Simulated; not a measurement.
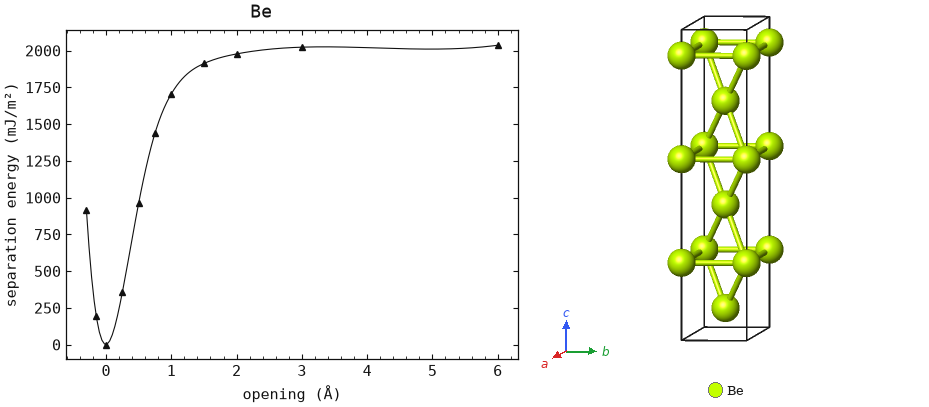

Plotted: separation energy against opening for Be, space group Im-3m (No. 229). The cell is drawn beside the plot.

The given structure:
```xyz
6
Lattice="-1.2502 1.2502 -1.2502 -1.2502 -1.2502 1.2502 0.0000 7.5013 7.5013" Properties=species:S:1:pos:R:3 pbc="T T T"
Be    0.0000    6.8761    6.8761
Be   -1.2502    0.6250    0.6250
Be    0.0000    1.8752    1.8752
Be   -1.2502    3.1254    3.1254
Be    0.0000    4.3756    4.3756
Be   -1.2502    5.6258    5.6258
```

Method: rigid opening of a crystal across a plane by lengthening cell vector c along the normal, one cut a cell, unrelaxed, by plane-wave density functional theory with PAW datasets, free energies less that of the undisturbed cell; scalar-relativistic. Level: PBE, no spin polarisation.

- wave cutoff: 420 eV
- k mesh: 28×28×6
- occupations: Gaussian
- smearing width: 0.15 eV
- k shift: (0, 0, 0) (mesh steps)
- start: relaxed
- height of the cut: 0 (fraction of cell vector c)

From this curve and the settings, what does the calculation give for the traction at the same points?

The traction goes from −70.23 GPa at opening −0.30 Å to 0.01 GPa at 6.00 Å, not monotonically, with a high of 23.40 GPa at 0.25 Å.

```tsv
opening (Å)	traction (GPa)
-0.30	-70.23
-0.15	-28.16
0.00	0.08
0.25	23.40
0.50	22.95
0.75	14.58
1.00	7.62
1.50	2.05
2.00	0.86
3.00	0.17
6.00	0.01
```

Cost: 11 of the runs behind this (PBE single point; inputs of 6 atoms) took 13 to 28 s of wall time each (median 16 s), on 2 threads of Arm Neoverse V1. Launch command: `dft run input.yaml --threads 2 --pin off --max-ram 5120MiB --backend cpu --events-out ev --progress --plain --runs-dir out`. The hosts were shared with other jobs. The program was a development build.
